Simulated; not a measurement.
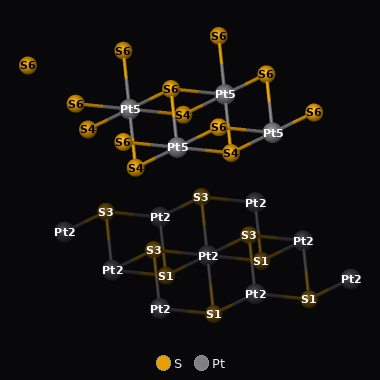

Two computed energy maps of cells of PtS₂. The picture above is the structure of the first map (first grid point; the lower layer is drawn fainter).

Map 1

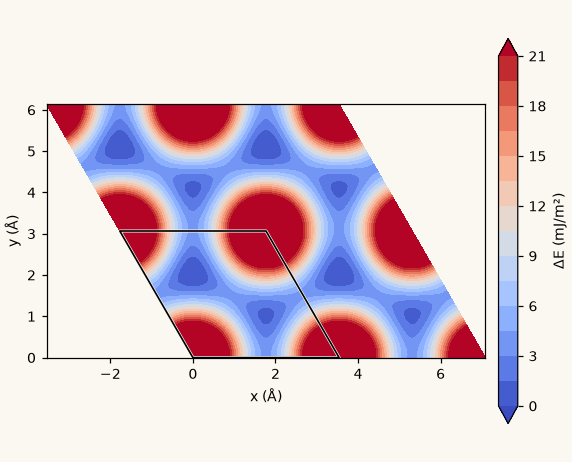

A bilayer of two PtS₂ sheets (1T type) (6 atoms in the cell). The upper layer of a bilayer is slid over the lower one; relaxed at each slide: nothing; the origin of the map has S4 above S3; the distance between the facing planes is held at 3.64 Å. Places are given modulo a cell vector. The map is drawn in real space over the plane of the slide. The scan uses a 6 × 6 grid; 10 points were computed and 26 follow by symmetry. All energies are given in mJ/m² relative to the lowest grid point. At a held distance the lowest stacking need not be the one that binds best once the distance relaxes. Method: DFT PBE+D3(BJ), scalar-relativistic, plane waves, PAW. Settings: cutoff 420 eV, k-mesh 9×9×1, gaussian smearing 0.05 eV, no spin polarisation.

Drawn: filled contours, the outline of one cell of the 2 × 2 shown, one colour for all values above the top of the scale. Between grid points the surface is interpolated.

Map 2

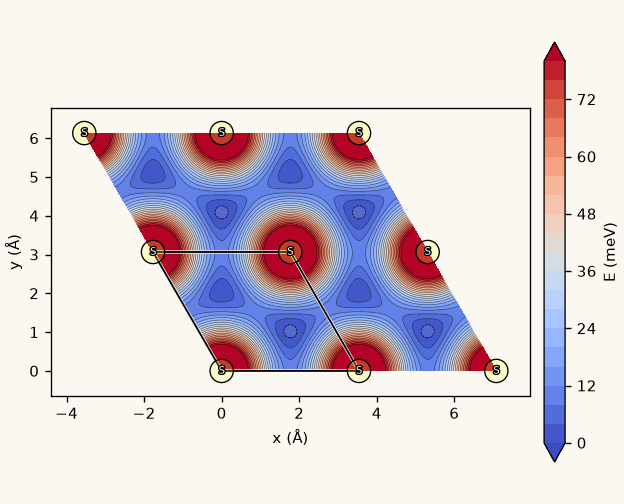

CO on a two-dimensional sheet of PtS₂ (1T type) (3 atoms of substrate and one adsorbate in a 1 × 1 cell). CO (O end down) is moved over the surface cell at a fixed height above a rigid substrate; the origin of the map has the adsorbate above S3; the height is held at 2.90 Å. Places are given modulo a cell vector. The map is drawn in real space over the plane of the surface. Grid: 6 × 6 points; 10 points were computed and 26 follow by symmetry. All energies are given in meV relative to the lowest grid point. With one adsorbate in each 1 × 1 cell, its nearest image is 3.5 Å away, so neighbouring adsorbates interact. At a fixed height the lowest place need not be the adsorption site. These are results of an electronic-structure code, DFT PBE+D3(BJ), scalar-relativistic, plane waves, PAW, not measurements. Settings: cutoff 420 eV, k-mesh 9×9×1, gaussian smearing 0.05 eV, no spin polarisation.

In the figure: filled contours, labelled circles for the atoms of the top layer and small ones for the second layer, the outline of one cell of the 2 × 2 shown, one colour for all values above the top of the scale. Between grid points the surface is interpolated.

Q: Summarise the maps one by one.

A: Map 1: The lowest grid point is at (2/6, 4/6) of the cell vectors. There is a further well near (4/6, 2/6) of the cell vectors (1.0 mJ/m² above the lowest at that grid point). The highest grid point, (0/6, 0/6) of the cell vectors, lies 39.6 mJ/m² above the lowest. On the interpolated surface the easiest way out of the lowest well to the well at (4/6, 2/6) of the cell vectors passes a barrier of about 4.1 mJ/m². Facing atoms of the upper layer at the lowest point: S above S of a deeper plane, the Pt behind them above Pt; at the highest: S above S, the Pt behind them above S.
Map 2: The lowest grid point is at a threefold hollow over a second-layer Pt atom, (4/6, 2/6) of the cell vectors. A higher local minimum lies near a threefold hollow over a third-layer S atom, (2/6, 4/6) of the cell vectors (1.4 meV above the lowest at that grid point). The highest grid point, the top site over a surface S atom, (0/6, 0/6) of the cell vectors, lies 121 meV above the lowest. On the interpolated surface the easiest way out of the lowest well to the well at a threefold hollow over a third-layer S atom, (2/6, 4/6) of the cell vectors passes a barrier of about 9.9 meV.

PAW datasets: the set soft_1.

Of two timed runs behind this (inputs of 5 to 6 atoms), the shorter took 2.1 min of wall time and the longer 5.5 min, on one thread of Arm Neoverse V1 or Intel Xeon 6975P-C (Granite Rapids). Launch command: `dft run input.yaml --threads 1 --pin off --max-ram 3072MiB --backend cpu --events-out ev --progress --plain --runs-dir out`. The hosts were shared, so the times are rough. The program was a development build.
